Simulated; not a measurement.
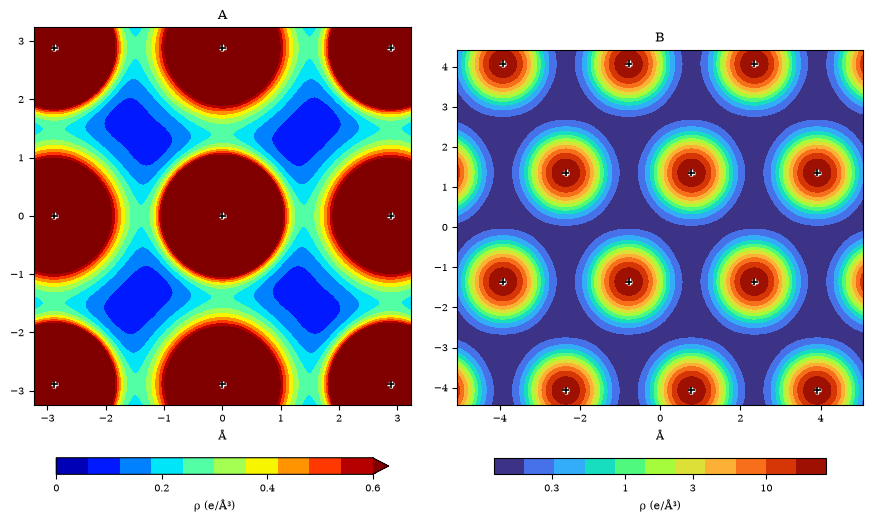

The valence charge density (pseudo) of 2 systems, each on a plane through atoms (crosses mark nuclei in the plane).

Computed with an electronic-structure code, Kohn-Sham DFT of a periodic cell, PBEsol, built-in PAW.

System 1: Cd, the (001) plane of the conventional cell. Space group P6₃/mmc; a cell that goes back to a database of computed crystals (as listed there, or changed since), not necessarily the ambient phase; computed pressure about −3 GPa in this cell.

```yaml
crystal:
  lattice:
    - [3.13377, 0.00000, 0.00000]
    - [-1.56689, 2.71392, 0.00000]
    - [0.00000, 0.00000, 10.56800]
  atoms:
    - { symbol: Cd, position: [0.66667, 0.33333, 0.75000] }
    - { symbol: Cd, position: [0.00000, 0.00000, 0.50000] }
    - { symbol: Cd, position: [0.33333, 0.66667, 0.25000] }
    - { symbol: Cd, position: [0.00000, 0.00000, 0.00000] }
```

System 2: GdSe, the (100) plane of the conventional cell. Space group Fm-3m; spin-polarised.

```yaml
crystal:
  lattice:
    - [5.77100, 0.00000, 0.00000]
    - [0.00000, 5.77100, 0.00000]
    - [0.00000, 0.00000, 5.77100]
  atoms:
    - { symbol: Gd, position: [0.00000, 0.00000, 0.00000] }
    - { symbol: Gd, position: [0.50000, 0.50000, 0.00000] }
    - { symbol: Gd, position: [0.50000, 0.00000, 0.50000] }
    - { symbol: Gd, position: [0.00000, 0.50000, 0.50000] }
    - { symbol: Se, position: [0.50000, 0.00000, 0.00000] }
    - { symbol: Se, position: [0.00000, 0.50000, 0.00000] }
    - { symbol: Se, position: [0.00000, 0.00000, 0.50000] }
    - { symbol: Se, position: [0.50000, 0.50000, 0.50000] }
```

> Which map belongs to which system?

Panel A is system 2, GdSe: the plane holds Gd and Se. Gd–Se (2.89 Å): ρ is about 0.25 e/Å³ halfway. Panel B is system 1, Cd: the plane holds Cd. Cd–Cd (3.13 Å): ρ at the midpoint is about 0.15 e/Å³.

Of two timed runs behind this (PBEsol single point; inputs of 2 to 4 atoms), the shorter took 4.1 s of wall time and the longer 5.7 s, on 2 threads of Arm Neoverse V1. Launch command: `dft run input.yaml --threads 2 --pin off --max-ram 5632MiB --backend cpu --events-out ev --progress --plain --runs-dir out`. The hosts were shared, so the times are rough. The program was a development build.
